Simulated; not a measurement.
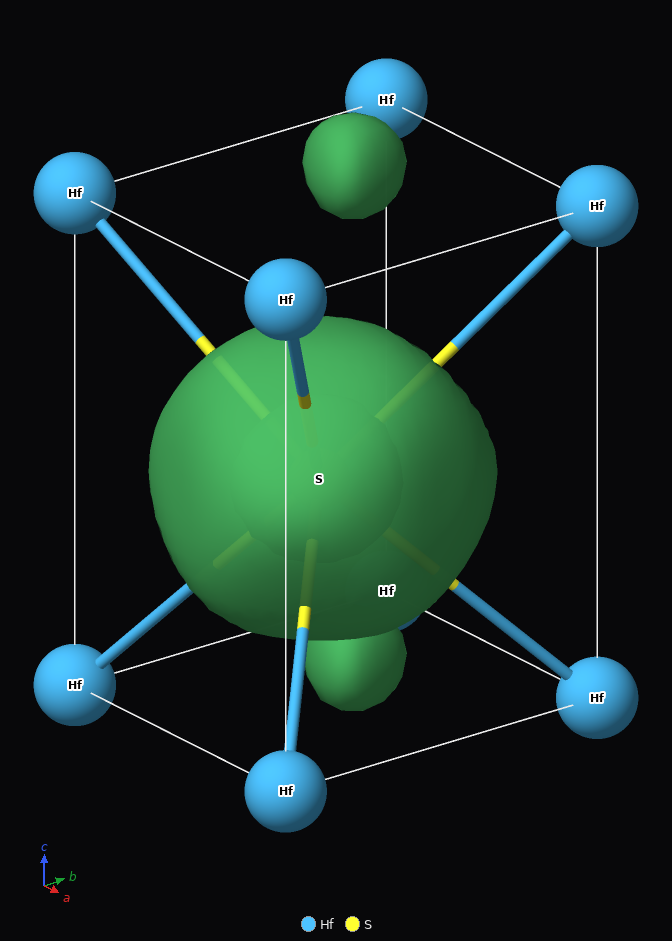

HfS. Isosurface of the electron localisation function at 0.7 (green), seen slightly off an axis. Core shells and regions of very low density are left out. Sticks mark near contacts.

Space group P-6m2; a structure from a database of computed crystals, not necessarily the ambient phase.

Level of theory: DFT PBE, scalar-relativistic, plane waves, PAW.

Core electrons are frozen (PAW), and the valence fields are smoothed inside the atomic spheres.

Q: Describe the localisation domains.

A: The ELF exceeds this value in one region wrapped around S (its valence shell) and one pocket between the atoms, centred on no nucleus (multi-centre or interstitial), counted in one cell of 2 atoms. Regions shared between cells count once.

Values along the shortest contacts:
Hf–S (2.61 Å): the ELF peaks at about 0.85 in the valence shell of S, 0.8 Å from its nucleus, and is about 0.30 at the midpoint (no localised pair shows between them).

Q: Does the calculation make it a metal, or give it a gap?

A: It has no gap at the Fermi level in this calculation.

A run of the PBE single point behind this (2 atoms in its input) needed 8.6 s on one thread of Intel Xeon 6975P-C (Granite Rapids), with a peak memory of 0.48 GiB. Command: `dft run input.yaml --threads 1 --pin off --max-ram 2048MiB --backend cpu --events-out ev --progress --plain --runs-dir out`. The host was shared, and the program was a development build.
